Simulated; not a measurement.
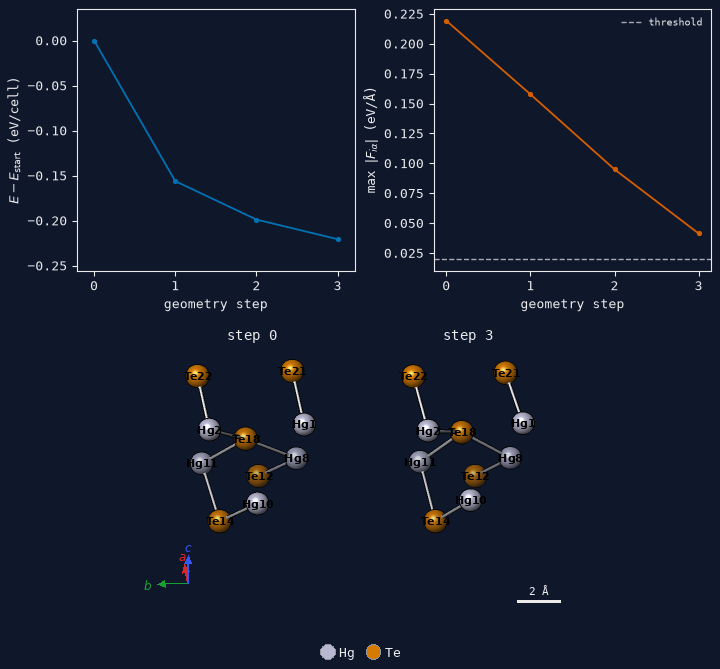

First and last geometry of a relaxation of a defect cell of composition Hg11Te12, with the history of the run. The picture is a ball-and-stick view of the atoms within 4.2 Å of the atom that moves most (axes of the conventional cell (2 times the calculation's cell)), seen from a free direction. Lengths and directions refer to the drawn axes.

Case: Hg vacancy, atoms relaxed.

Level of theory: DFT PBE+D3(BJ), scalar-relativistic, plane waves, PAW. Settings: plane-wave cutoff 420 eV; k-point mesh 3 × 3 × 4; occupations gaussian; smearing width 0.05 eV; no spin polarisation; atoms relaxed in a fixed cell; force threshold 0.02 eV/Å; at most 50 steps.

> What do the curves and the structures tell?

The run was cut off at its time limit before it had confirmed the relaxation, so the last structure need not be the relaxed one. The largest moves, 0.34 Å, are those of Te18 and Te20. Te18 goes roughly along [1 0 1]. By element the largest moves are Te 0.34 Å, Hg 0.22 Å. The lattice vectors keep their values. Among the contacts that change: Hg8–Te18 3.127 → 2.995 Å, Hg2–Te18 3.127 → 3.050 Å, Hg11–Te14 3.127 → 3.190 Å, Hg2–Te22 2.753 → 2.776 Å. Among the angles between lasting bonds that change: Hg2–Te18–Hg8 158.2° → 146.4°, Hg8–Te18–Hg11 100.4° → 96.6°. After 3 geometry steps the energy has fallen by 0.221 eV per cell of the calculation. The largest force component goes from 0.22 to 0.041 eV/Å. Cost: 5.4 min on 4 threads of Intel(R) Xeon(R) Platinum 8259CL CPU @ 2.50GHz (Skylake/Cascade Lake), on a shared host, peak memory 4.4 GiB.
